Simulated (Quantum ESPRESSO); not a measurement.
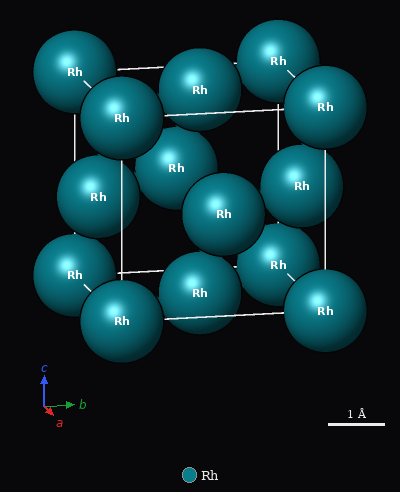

Fig. 1: The structure (spheres-only view of the cell 4 times as large as that of the calculation, set on its symmetry axes, seen slightly off an axis). An atom can appear more than once, as a periodic image.

**Electronic-structure run of Rh (part 1 of 3)**

System: Rh (Fm-3m, 1 atom in the cell).
Method: Kohn-Sham DFT of a periodic cell, PBEsol, spin-orbit coupling, PseudoDojo 0.4 FR PBEsol standard, no spin polarisation (Quantum ESPRESSO 7.5).

The structure derives from an entry of the Crystallography Open Database.

**Input**
```
&CONTROL
  calculation = 'scf'
  prefix = 'pwscf'
  outdir = './tmp'
  pseudo_dir = './pseudo'
  tprnfor = .true.
  tstress = .true.
  disk_io = 'low'
/
&SYSTEM
  ibrav = 0
  nat = 1
  ntyp = 1
  ecutwfc = 88
  nbnd = 30
  occupations = 'smearing'
  smearing = 'fd'
  degauss = 0.00367493
  noncolin = .true.
  lspinorb = .true.
/
&ELECTRONS
  conv_thr = 2d-10
  electron_maxstep = 120
  mixing_beta = 0.5
/
ATOMIC_SPECIES
Rh   102.9055 Rh.upf
CELL_PARAMETERS bohr
   0.0000000000    3.5864167256    3.5864167256
   3.5864167256    0.0000000000    3.5864167256
   3.5864167256    3.5864167256    0.0000000000
ATOMIC_POSITIONS bohr
Rh     0.0000000000    0.0000000000    0.0000000000
K_POINTS automatic
12 12 12 0 0 0
```

**File bands.in**
```
&CONTROL
  calculation = 'bands'
  prefix = 'pwscf'
  outdir = './tmp'
  pseudo_dir = './pseudo'
  disk_io = 'low'
  verbosity = 'high'
/
&SYSTEM
  ibrav = 0
  nat = 1
  ntyp = 1
  ecutwfc = 88
  nbnd = 30
  occupations = 'smearing'
  smearing = 'fd'
  degauss = 0.00367493
  noncolin = .true.
  lspinorb = .true.
/
&ELECTRONS
  conv_thr = 1d-08
  electron_maxstep = 120
  mixing_beta = 0.5
  diago_full_acc = .true.
  startingwfc = 'random'
/
ATOMIC_SPECIES
Rh   102.9055 Rh.upf
CELL_PARAMETERS bohr
   0.0000000000    3.5864167256    3.5864167256
   3.5864167256    0.0000000000    3.5864167256
   3.5864167256    3.5864167256    0.0000000000
ATOMIC_POSITIONS bohr
Rh     0.0000000000    0.0000000000    0.0000000000
K_POINTS crystal
60
 0.0000000000  0.0000000000  0.0000000000 1
 0.0625000000  0.0000000000  0.0625000000 1
 0.1250000000  0.0000000000  0.1250000000 1
 0.1875000000  0.0000000000  0.1875000000 1
 0.2500000000  0.0000000000  0.2500000000 1
 0.3125000000  0.0000000000  0.3125000000 1
 0.3750000000  0.0000000000  0.3750000000 1
 0.4375000000  0.0000000000  0.4375000000 1
 0.5000000000  0.0000000000  0.5000000000 1
 0.5000000000  0.0625000000  0.5625000000 1
 0.5000000000  0.1250000000  0.6250000000 1
 0.5000000000  0.1875000000  0.6875000000 1
 0.5000000000  0.2500000000  0.7500000000 1
 0.4375000000  0.3125000000  0.7500000000 1
 0.3750000000  0.3750000000  0.7500000000 1
 0.3375000000  0.3375000000  0.6750000000 1
 0.3000000000  0.3000000000  0.6000000000 1
 0.2625000000  0.2625000000  0.5250000000 1
 0.2250000000  0.2250000000  0.4500000000 1
 0.1875000000  0.1875000000  0.3750000000 1
 0.1500000000  0.1500000000  0.3000000000 1
 0.1125000000  0.1125000000  0.2250000000 1
 0.0750000000  0.0750000000  0.1500000000 1
 0.0375000000  0.0375000000  0.0750000000 1
 0.0000000000  0.0000000000  0.0000000000 1
 0.0625000000  0.0625000000  0.0625000000 1
 0.1250000000  0.1250000000  0.1250000000 1
 0.1875000000  0.1875000000  0.1875000000 1
 0.2500000000  0.2500000000  0.2500000000 1
 0.3125000000  0.3125000000  0.3125000000 1
 0.3750000000  0.3750000000  0.3750000000 1
 0.4375000000  0.4375000000  0.4375000000 1
 0.5000000000  0.5000000000  0.5000000000 1
 0.5250000000  0.4500000000  0.5250000000 1
 0.5500000000  0.4000000000  0.5500000000 1
 0.5750000000  0.3500000000  0.5750000000 1
 0.6000000000  0.3000000000  0.6000000000 1
 0.6250000000  0.2500000000  0.6250000000 1
 0.5833333333  0.2500000000  0.6666666667 1
 0.5416666667  0.2500000000  0.7083333333 1
 0.5000000000  0.2500000000  0.7500000000 1
 0.5000000000  0.2857142857  0.7142857143 1
 0.5000000000  0.3214285714  0.6785714286 1
 0.5000000000  0.3571428571  0.6428571429 1
 0.5000000000  0.3928571429  0.6071428571 1
 0.5000000000  0.4285714286  0.5714285714 1
 0.5000000000  0.4642857143  0.5357142857 1
 0.5000000000  0.5000000000  0.5000000000 1
 0.4821428571  0.4821428571  0.5357142857 1
 0.4642857143  0.4642857143  0.5714285714 1
 0.4464285714  0.4464285714  0.6071428571 1
 0.4285714286  0.4285714286  0.6428571429 1
 0.4107142857  0.4107142857  0.6785714286 1
 0.3928571429  0.3928571429  0.7142857143 1
 0.3750000000  0.3750000000  0.7500000000 1
 0.6250000000  0.2500000000  0.6250000000 1
 0.5937500000  0.1875000000  0.5937500000 1
 0.5625000000  0.1250000000  0.5625000000 1
 0.5312500000  0.0625000000  0.5312500000 1
 0.5000000000  0.0000000000  0.5000000000 1
```

Machine: 2 threads of AMD EPYC (Zen 5), 32 GiB of memory available, shared host.

Run as:
```bash
OMP_NUM_THREADS=1 mpirun -n 2 pw.x -nk 2 -in pw.in > pw.out
OMP_NUM_THREADS=1 mpirun -n 2 pw.x -nk 2 -in bands.in > bands.out
```

**The program's output**
```
This program is part of the open-source Quantum ESPRESSO suite
     for quantum simulation of materials; please cite
         "P. Giannozzi et al., J. Phys.:Condens. Matter 21 395502 (2009);
         "P. Giannozzi et al., J. Phys.:Condens. Matter 29 465901 (2017);
         "P. Giannozzi et al., J. Chem. Phys. 152 154105 (2020);
          URL
     in publications or presentations arising from this work. More details at

     Message from routine setup:
     using ibrav=0 with symmetry is DISCOURAGED, use correct ibrav instead

     K-points division:     npool     =       2
     Subspace diagonalization in iterative solution of the eigenvalue problem:
     a serial algorithm will be used

     G-vector sticks info
     --------------------
     sticks:   dense  smooth     PW     G-vecs:    dense   smooth      PW
     Sum         625     625    199                10177    10177    1837

     Using Slab Decomposition

     bravais-lattice index     =            0
     lattice parameter (alat)  =       5.0720  a.u.
     unit-cell volume          =      92.2597 (a.u.)^3
     number of atoms/cell      =            1
     number of atomic types    =            1
     number of electrons       =        17.00
     number of Kohn-Sham states=           30
     kinetic-energy cutoff     =      88.0000  Ry
     charge density cutoff     =     352.0000  Ry
     scf convergence threshold =      2.0E-10
     mixing beta               =       0.5000
     number of iterations used =            8  plain     mixing
     Exchange-correlation= PBESOL
                           (   1   4  10   8   0   0   0)
     Non magnetic calculation with spin-orbit

     celldm(1)=   5.071959  celldm(2)=   0.000000  celldm(3)=   0.000000
     celldm(4)=   0.000000  celldm(5)=   0.000000  celldm(6)=   0.000000

     crystal axes: (cart. coord. in units of alat)
               a(1) = (   0.000000   0.707107   0.707107 )
               a(2) = (   0.707107   0.000000   0.707107 )
               a(3) = (   0.707107   0.707107   0.000000 )

     reciprocal axes: (cart. coord. in units 2 pi/alat)
               b(1) = ( -0.707107  0.707107  0.707107 )
               b(2) = (  0.707107 -0.707107  0.707107 )
               b(3) = (  0.707107  0.707107 -0.707107 )

     PseudoPot. # 1 for Rh read from file:
     Rh.upf
     Pseudo is Norm-conserving + core correction, Zval = 17.0
     Generated using ONCVPSP code by D. R. Hamann
     Using radial grid of 1568 points, 10 beta functions with:
                l(1) =   0
                l(2) =   0
                l(3) =   1
                l(4) =   1
                l(5) =   1
                l(6) =   1
                l(7) =   2
                l(8) =   2
                l(9) =   2
               l(10) =   2

     atomic species   valence    mass     pseudopotential
     Rh               17.00   102.90550     Rh( 1.00)

     48 Sym. Ops., with inversion, found

   Cartesian axes

     site n.     atom                  positions (alat units)
         1        Rh     tau(   1) = (   0.0000000   0.0000000   0.0000000  )

     number of k points=    72  Fermi-Dirac smearing, width (Ry)=  0.0037
                       cart. coord. in units 2pi/alat
        k(    1) = (   0.0000000   0.0000000   0.0000000), wk =   0.0005787
        k(    2) = (   0.0589256   0.0589256  -0.0589256), wk =   0.0046296
        k(    3) = (   0.1178511   0.1178511  -0.1178511), wk =   0.0046296
        k(    4) = (   0.1767767   0.1767767  -0.1767767), wk =   0.0046296
        k(    5) = (   0.2357023   0.2357023  -0.2357023), wk =   0.0046296
        k(    6) = (   0.2946278   0.2946278  -0.2946278), wk =   0.0046296
        k(    7) = (  -0.3535534  -0.3535534   0.3535534), wk =   0.0023148
        k(    8) = (   0.1178511   0.0000000  -0.0000000), wk =   0.0034722
        k(    9) = (   0.1767767   0.0589256  -0.0589256), wk =   0.0138889
        k(   10) = (   0.2357023   0.1178511  -0.1178511), wk =   0.0138889
        k(   11) = (   0.2946278   0.1767767  -0.1767767), wk =   0.0138889
        k(   12) = (   0.3535534   0.2357023  -0.2357023), wk =   0.0138889
        k(   13) = (  -0.2946278  -0.4124790   0.4124790), wk =   0.0138889
        k(   14) = (  -0.2357023  -0.3535534   0.3535534), wk =   0.0138889
        k(   15) = (  -0.1767767  -0.2946278   0.2946278), wk =   0.0138889
        k(   16) = (  -0.1178511  -0.2357023   0.2357023), wk =   0.0138889
        k(   17) = (  -0.0589256  -0.1767767   0.1767767), wk =   0.0138889
        k(   18) = (  -0.0000000  -0.1178511   0.1178511), wk =   0.0069444
        k(   19) = (   0.2357023   0.0000000  -0.0000000), wk =   0.0034722
        k(   20) = (   0.2946278   0.0589256  -0.0589256), wk =   0.0138889
        k(   21) = (   0.3535534   0.1178511  -0.1178511), wk =   0.0138889
        k(   22) = (   0.4124790   0.1767767  -0.1767767), wk =   0.0138889
        k(   23) = (  -0.2357023  -0.4714045   0.4714045), wk =   0.0138889
        k(   24) = (  -0.1767767  -0.4124790   0.4124790), wk =   0.0138889
        k(   25) = (  -0.1178511  -0.3535534   0.3535534), wk =   0.0138889
        k(   26) = (  -0.0589256  -0.2946278   0.2946278), wk =   0.0138889
        k(   27) = (   0.0000000  -0.2357023   0.2357023), wk =   0.0069444
        k(   28) = (   0.3535534   0.0000000   0.0000000), wk =   0.0034722
        k(   29) = (   0.4124790   0.0589256  -0.0589256), wk =   0.0138889
        k(   30) = (   0.4714045   0.1178511  -0.1178511), wk =   0.0138889
        k(   31) = (  -0.1767767  -0.5303301   0.5303301), wk =   0.0138889
        k(   32) = (  -0.1178511  -0.4714045   0.4714045), wk =   0.0138889
        k(   33) = (  -0.0589256  -0.4124790   0.4124790), wk =   0.0138889
        k(   34) = (   0.0000000  -0.3535534   0.3535534), wk =   0.0069444
        k(   35) = (   0.4714045   0.0000000  -0.0000000), wk =   0.0034722
        k(   36) = (   0.5303301   0.0589256  -0.0589256), wk =   0.0138889
        k(   37) = (  -0.1178511  -0.5892557   0.5892557), wk =   0.0138889
        k(   38) = (  -0.0589256  -0.5303301   0.5303301), wk =   0.0138889
        k(   39) = (  -0.0000000  -0.4714045   0.4714045), wk =   0.0069444
        k(   40) = (   0.5892557   0.0000000  -0.0000000), wk =   0.0034722
        k(   41) = (  -0.0589256  -0.6481812   0.6481812), wk =   0.0138889
        k(   42) = (   0.0000000  -0.5892557   0.5892557), wk =   0.0069444
        k(   43) = (  -0.7071068   0.0000000   0.0000000), wk =   0.0017361
        k(   44) = (   0.2357023   0.1178511   0.0000000), wk =   0.0138889
        k(   45) = (   0.2946278   0.1767767  -0.0589256), wk =   0.0277778
        k(   46) = (   0.3535534   0.2357023  -0.1178511), wk =   0.0277778
        k(   47) = (  -0.2946278  -0.4124790   0.5303301), wk =   0.0277778
        k(   48) = (  -0.2357023  -0.3535534   0.4714045), wk =   0.0138889
        k(   49) = (   0.3535534   0.1178511   0.0000000), wk =   0.0138889
        k(   50) = (   0.4124790   0.1767767  -0.0589256), wk =   0.0277778
        k(   51) = (  -0.2357023  -0.4714045   0.5892557), wk =   0.0277778
        k(   52) = (  -0.1767767  -0.4124790   0.5303301), wk =   0.0277778
        k(   53) = (  -0.1178511  -0.3535534   0.4714045), wk =   0.0277778
        k(   54) = (  -0.0589256  -0.2946278   0.4124790), wk =   0.0277778
        k(   55) = (   0.0000000  -0.2357023   0.3535534), wk =   0.0138889
        k(   56) = (   0.4714045   0.1178511  -0.0000000), wk =   0.0138889
        k(   57) = (  -0.1767767  -0.5303301   0.6481812), wk =   0.0277778
        k(   58) = (  -0.1178511  -0.4714045   0.5892557), wk =   0.0277778
        k(   59) = (  -0.0589256  -0.4124790   0.5303301), wk =   0.0277778
        k(   60) = (   0.0000000  -0.3535534   0.4714045), wk =   0.0138889
        k(   61) = (  -0.1178511  -0.5892557   0.7071068), wk =   0.0138889
        k(   62) = (  -0.0589256  -0.5303301   0.6481812), wk =   0.0277778
        k(   63) = (  -0.0000000  -0.4714045   0.5892557), wk =   0.0138889
        k(   64) = (  -0.7071068   0.1178511  -0.0000000), wk =   0.0069444
        k(   65) = (  -0.2357023  -0.4714045   0.7071068), wk =   0.0138889
        k(   66) = (  -0.1767767  -0.4124790   0.6481812), wk =   0.0277778
        k(   67) = (  -0.1178511  -0.3535534   0.5892557), wk =   0.0138889
        k(   68) = (  -0.1178511  -0.4714045   0.7071068), wk =   0.0138889
        k(   69) = (  -0.0589256  -0.4124790   0.6481812), wk =   0.0277778
        k(   70) = (   0.0000000  -0.3535534   0.5892557), wk =   0.0138889
        k(   71) = (  -0.7071068   0.2357023   0.0000000), wk =   0.0069444
        k(   72) = (  -0.7071068   0.3535534   0.0000000), wk =   0.0034722

     Dense  grid:    10177 G-vectors     FFT dimensions: (  32,  32,  32)

     Initial potential from superposition of free atoms

     starting charge      16.9994, renormalised to      17.0000
     Starting wfcs are   20 randomized atomic wfcs +   10 random wfcs

     Self-consistent Calculation

     iteration #  1     ecut=    88.00 Ry     beta= 0.50
     Davidson diagonalization with overlap
     ethr =  1.00E-02,  avg # of iterations =  4.3

     Threshold (ethr) on eigenvalues was too large:
     Diagonalizing with lowered threshold

     Davidson diagonalization with overlap
     ethr =  7.53E-04,  avg # of iterations =  1.1

     total energy              =    -234.38356783 Ry
     estimated scf accuracy    <       0.12809947 Ry

     iteration #  2     ecut=    88.00 Ry     beta= 0.50
     Davidson diagonalization with overlap
     ethr =  7.54E-04,  avg # of iterations =  2.0

     total energy              =    -234.41589506 Ry
     estimated scf accuracy    <       0.00903612 Ry

     iteration #  3     ecut=    88.00 Ry     beta= 0.50
     Davidson diagonalization with overlap
     ethr =  5.32E-05,  avg # of iterations =  2.4

     total energy              =    -234.41745798 Ry
     estimated scf accuracy    <       0.00055159 Ry

     iteration #  4     ecut=    88.00 Ry     beta= 0.50
     Davidson diagonalization with overlap
     ethr =  3.24E-06,  avg # of iterations =  4.3

     total energy              =    -234.41751587 Ry
     estimated scf accuracy    <       0.00001141 Ry

     iteration #  5     ecut=    88.00 Ry     beta= 0.50
     Davidson diagonalization with overlap
     ethr =  6.71E-08,  avg # of iterations =  2.1

     total energy              =    -234.41751670 Ry
     estimated scf accuracy    <       0.00000111 Ry

     iteration #  6     ecut=    88.00 Ry     beta= 0.50
     Davidson diagonalization with overlap
     ethr =  6.53E-09,  avg # of iterations =  2.0

     total energy              =    -234.41751691 Ry
     estimated scf accuracy    <       0.00000008 Ry

     iteration #  7     ecut=    88.00 Ry     beta= 0.50
     Davidson diagonalization with overlap
     ethr =  4.44E-10,  avg # of iterations =  1.1
```

Run time: the PBEsol band structure with spin-orbit coupling behind this took 33 s of wall time on 2 MPI ranks of AMD EPYC 9R45 (Zen 5). The machine was shared with other jobs, which can slow a run.
